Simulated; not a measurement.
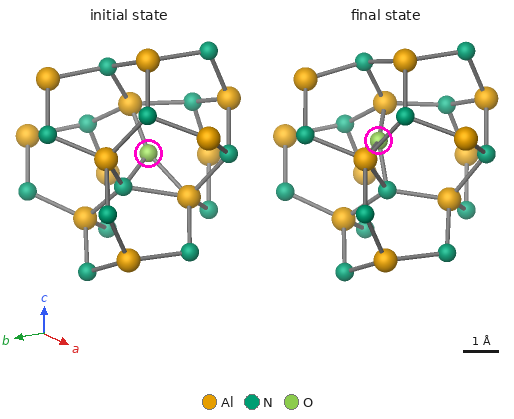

The two relaxed end points of a path for a defect cell of composition Al₁₆N₁₆O (33 atoms in the cell). Style: ball-and-stick. Shown: the atoms within 4.1 Å of the middle of the path, from a free direction. The moving atom is ringed, with any periodic copies. Bonds to atoms that aren't drawn are left out.

Theory: DFT PBE, scalar-relativistic, plane waves, PAW.

Settings: plane-wave cutoff 420 eV; k-point mesh 2 × 2 × 2; Gaussian smearing 0.02 eV; 3 movable images; climbing image.

### What barrier does the band find between them, and by what path?

The barrier is about 0.248 eV in both directions, with image 2 at the top; the ends have the same energy. The O atom travels furthest, 1.04 Å from end to end, along −a, on a path that bends up to 0.28 Å away from the straight line. At the highest image its nearest neighbour (N) is 1.50 Å away, against 1.47 Å at the start, and the surrounding atoms stand up to 0.15 Å off the mean of their end positions. The band converged in 8 iterations, with a climbing image at the top.

Energies of the converged images:

| image | path (Å) | E (eV) |
| --- | --- | --- |
| 0 | 0.00 | 0.000 |
| 1 | 0.35 | 0.100 |
| 2 | 0.70 | 0.248 |
| 3 | 1.05 | 0.100 |
| 4 | 1.39 | 0.000 |

The geometry at the top of the path:

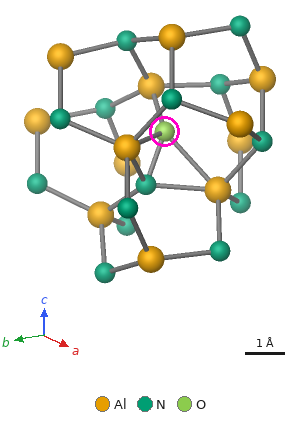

Limits of the set-up: the periodic images lie only 6.3 Å apart, so the values are limited by the cell's size.

Run time: a run of the PBE path search behind this (33 atoms in its input) took 1.7 min on 4 threads of Arm Neoverse V2, with a peak memory of 1.7 GiB. Command: `dft run input.yaml --threads 4 --pin off --max-ram 8192MiB --backend cpu --events-out ev --progress --plain --runs-dir out`. The host was shared with other jobs. The program was a development build.
